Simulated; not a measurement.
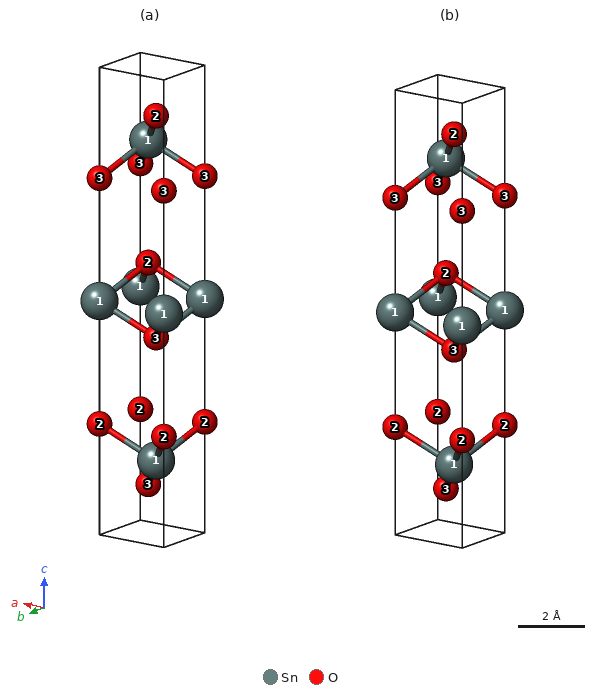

Left: a symmetric starting cell of SnO$_{2}$. Right: the same structure after one change, at the same scale. Style: ball-and-stick. Shown: the conventional cell (3 times the calculation's cell), from a free direction. Lengths and directions refer to the drawn axes.

These are results of DFT PBE, scalar-relativistic, plane waves, PAW, not measurements. (plane-wave cutoff 420 eV; k-point mesh 12 × 12 × 12; occupations gaussian; smearing width 0.02 eV; no spin polarisation)

### What was changed?

The cell is strained by −4.8 % along c and +4.2 % across it (volume +3.2 %) and the O atoms are displaced by 0.07 Å relative to the cell: O2 0.07 Å along +c. No relaxation follows. The starting cell wasn't computed here and needn't be at equilibrium, so the pressure needn't be due to the change alone.

### How do the computed properties respond?

The pressure is −12.8 GPa (not all of it need come from the change, since the unchanged cell can be under pressure at this level too). The principal stresses (compression positive) are −7.3 GPa along c and −15.6 GPa across it. The largest forces, 1 eV/Å, act on O2 and O3; on O3 it points along +c. The forces point straight back along the displacements (cosine −1.00). Near-neighbour distances before and after: O–Sn 2.125 → 2.204 Å. The space group stays R-3m (No. 166).

The PBE single point behind this (3 atoms in its input) took 14 s (wall time) on one thread (processor not recorded). Command: `dft run input.yaml --threads 1 --pin off --max-ram 1331MiB --backend cpu --events-out ev --progress --plain --runs-dir out`. The program was a development build.
